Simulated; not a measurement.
# ZrS2: 6 runs along one coordinate

System: ZrS2 (3 atoms in the cell).
Method: DFT PBEsol, scalar-relativistic, plane waves, PAW, no spin polarisation.

The 6 runs differ only in the geometry, by a strain of the cell at fixed fractional positions. Against run 3, the strain is εxy = η. The structure derives from an entry of the Crystallography Open Database.

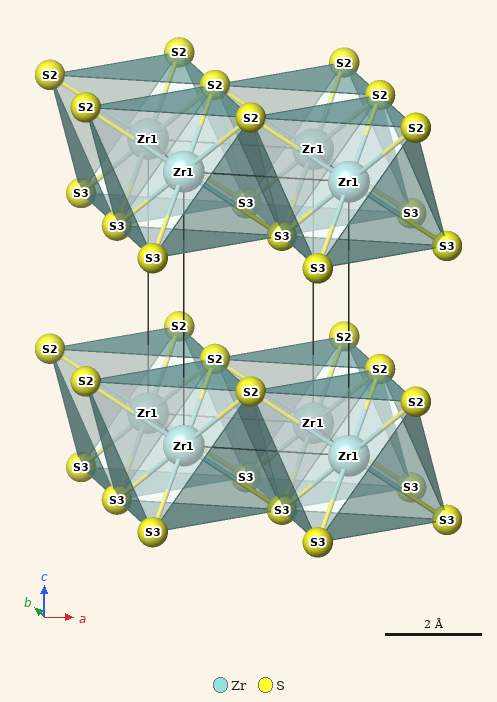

Figure 1. The structure of run 3 (polyhedral view of the cell of the calculation, seen slightly off an axis; polyhedra are completed across the faces of the cell; atoms are numbered from 1 in the order of the input).

## Input of run 3
```yaml
crystal:
  lattice:
    - [3.6299990406, 0.0136124964, 0.0]
    - [-1.8032107526, 3.1368651366, 0.0]
    - [0.0, 0.0, 5.85]
  atoms:
    - { symbol: Zr, position: [0.0, 0.0, 0.0] }
    - { symbol: S, position: [0.3333333333, 0.6666666667, 0.2492] }
    - { symbol: S, position: [0.6666666667, 0.3333333333, 0.7508] }
basis:
  ecutwfc: 420
kpoints:
  mp_grid: { grid: [12, 12, 6] }
hamiltonian:
  xc: pbesol
scf:
  occupations: { method: gaussian, width: 0.05 }
output:
  forces: true
  stress: true
  eigenvalues: true
```

Command:
```bash
dft run input.yaml --threads 1 --pin off --max-ram 2560MiB --backend cpu --events-out ev --progress --plain --runs-dir out
```

Lattice vectors (Å) and fractional positions of run 3:
```
   3.629999    0.013612    0.000000
  -1.803211    3.136865    0.000000
   0.000000    0.000000    5.850000
Zr  0.000000  0.000000  0.000000
S   0.333333  0.666667  0.249200
S   0.666667  0.333333  0.750800
```

Run 5 differs from it as follows:
```diff
-    - [3.6299990406, 0.0136124964, 0.0]
-    - [-1.8032107526, 3.1368651366, 0.0]
+    - [3.6299990406, 0.0272249928, 0.0]
+    - [-1.7914219849, 3.1300588884, 0.0]
```

## Results, with one run withheld

```tsv
run	strain parameter η (%)	free energy per atom, from the lowest run given (meV)	pressure (GPa)	gap on the mesh (eV)
1	−0.8750	0.40	−0.38	0.71
2	−0.2500	0.00	−0.39	0.72
3	0.0000	0.21	−0.38	0.71
4	0.2500	0.64	−0.37	0.70
5	0.3750	?	?	?
6	0.5000	1.29	−0.36	0.70
```

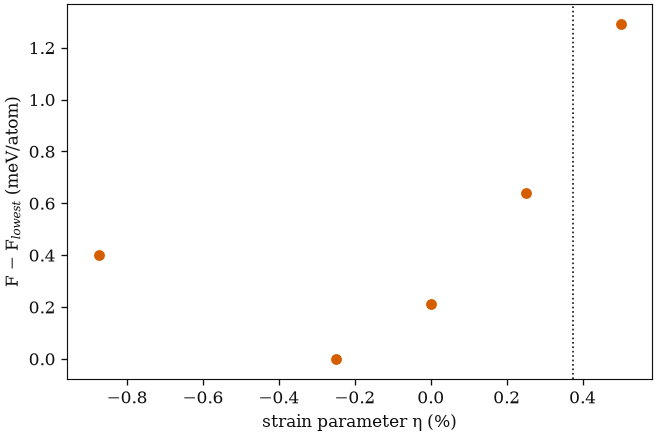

Figure 2. Free energy per atom of the runs given; the dotted line marks run 5.

Fit the runs given and predict run 5.

A cubic polynomial in the coordinate, fitted to the 5 runs given, misses them by under 0.01 meV per atom. With x = η + 0.0750, it reads F = 0.12466 + 1.0162 x + 1.7338 x² + 0.041596 x³ (meV per atom). At run 5 it gives 0.94 meV per atom, and the run itself gives 0.94. The fit has its minimum at η = −0.3712 %.

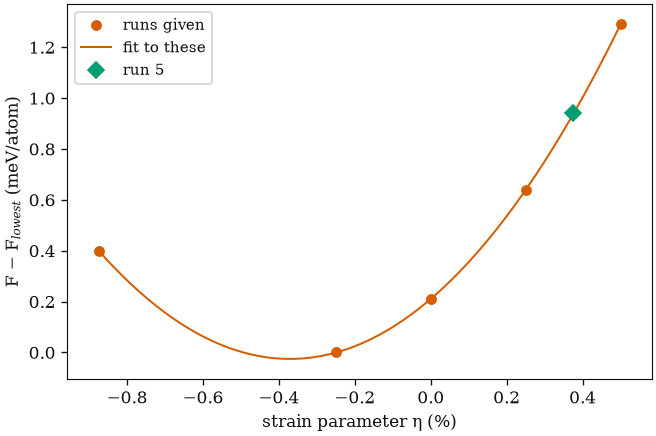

Figure 3. The fit and the withheld run.

## Output, shortened to warnings, some set-up lines, iterations and results (run 5)
```
Basis set: ecut = 420 eV, 1301 PW (Γ), exchange–correlation on 50×50×80 points (8 copies of the dense FFT grid, shifted against one another)
Symmetry: 2 space group operations
k-points: 436 of 864
Initial density: superposition of atomic densities (neutral atoms: chi_scale 0, normalization atom), corrected by the library's trained network
[...]
SCF iter   1: F=—  HF=-5903.160561 eV  |F-HF|=—  |Δ(HF+E_count)|=         —  Δρ=5.47e-3  dr2=4.30e-2  ethr=1.77e-3  ⟨swp⟩=5.3  Hψ=38635  notcnv=0
SCF iter   2: F=—  HF=-5903.152151 eV  |F-HF|=—  |Δ(HF+E_count)|=   8.41e-3  Δρ=1.73e-3  dr2=1.98e-3  ethr=1.79e-4  ⟨swp⟩=2.0  Hψ=11195  notcnv=0
SCF iter   3: F=—  HF=-5903.151980 eV  |F-HF|=—  |Δ(HF+E_count)|=   1.71e-4  Δρ=8.76e-4  dr2=5.29e-4  ethr=8.24e-6  ⟨swp⟩=2.0  Hψ=9894  notcnv=0
SCF iter   4: F=—  HF=-5903.151991 eV  |F-HF|=—  |Δ(HF+E_count)|=   1.16e-5  Δρ=1.32e-4  dr2=1.14e-5  ethr=2.20e-6  ⟨swp⟩=2.5  Hψ=11525  notcnv=0
SCF iter   5: F=—  HF=-5903.152053 eV  |F-HF|=—  |Δ(HF+E_count)|=   6.15e-5  Δρ=2.99e-5  dr2=8.77e-7  ethr=4.75e-8  ⟨swp⟩=2.2  Hψ=10030  notcnv=0
SCF iter   6: F=-5903.152054 eV  HF=-5903.152054 eV  |F-HF|=4.43e-8  |Δ(HF+E_count)|=   1.22e-6  Δρ=7.23e-6  dr2=6.53e-8  ethr=4.17e-10  ⟨swp⟩=6.0  Hψ=33851  notcnv=0
SCF 1 converged in 6 iterations: F = -5903.152054 eV  dr2 = 6.53e-8
SCF converged after 6 iterations
Free energy (F): -5903.152054 eV
Harris-Foulkes:  -5903.152054 eV  (|F-HF|=4.43e-8)
Internal energy: -5903.152054 eV  (E = F + TS)
E sigma→0 (E₀):  -5903.152054 eV
Fermi energy:    7.661669 eV
--- Per-component energies (eV) ---
  E_band       = -160.415743
  E_kinetic    = 546.624596
  E_local      = -1280.530336  (includes V_loc(G=0)·N_el)
  E_nonlocal   = 136.707067
  E_hartree    = 446.716069
  E_xc         = -353.520946
  E_vxc        = -366.070070  (∫ρ·V_xc dr)
  E_paw        = -4067.731177  (= ΣΔE_a)
  E_vpaw       = -90.585235  (= ΣTr[D̂ρ^β])
  E_aug_tail   = 0.000025  (compensation charges beyond the density's cutoff)
  E_ewald      = -1331.706973
  E_core_change = 0.289619  (= ΣΔE_core)
  E_smearing   = -0.000000  (= −TS)
  E_closure    = 0.000000  (closes the sum)
  Σ components = -5903.152054   (vs F -5903.152054, Δ=0.00e0)
--- Forces (eV/Å), atoms counted from 1 ---
  atom   1  Zr     0.00000000     0.00000000     0.00000000
  atom   2  S      0.05370400    -0.00145112    -0.07216057
  atom   3  S     -0.05370400     0.00145112     0.07216057
  max |Σ_I F_I| component: 0.00e0 eV/Å
--- Stress (GPa, compression-positive) ---
       -0.386357      -0.930508       0.388667
       -0.930508      -0.379027      -0.011157
        0.388667      -0.011157      -0.338072
  P = ⅓ Tr σ = -0.3678 GPa (-3.678 kbar)
```

Time and hardware: 6 timed runs behind this (PBEsol single point; inputs of 3 atoms) took 40 to 52 s of wall time each (median 46 s), on one thread of Intel Xeon at 2.5 GHz (Skylake/Cascade Lake). The hosts were shared, and the program was a development build.
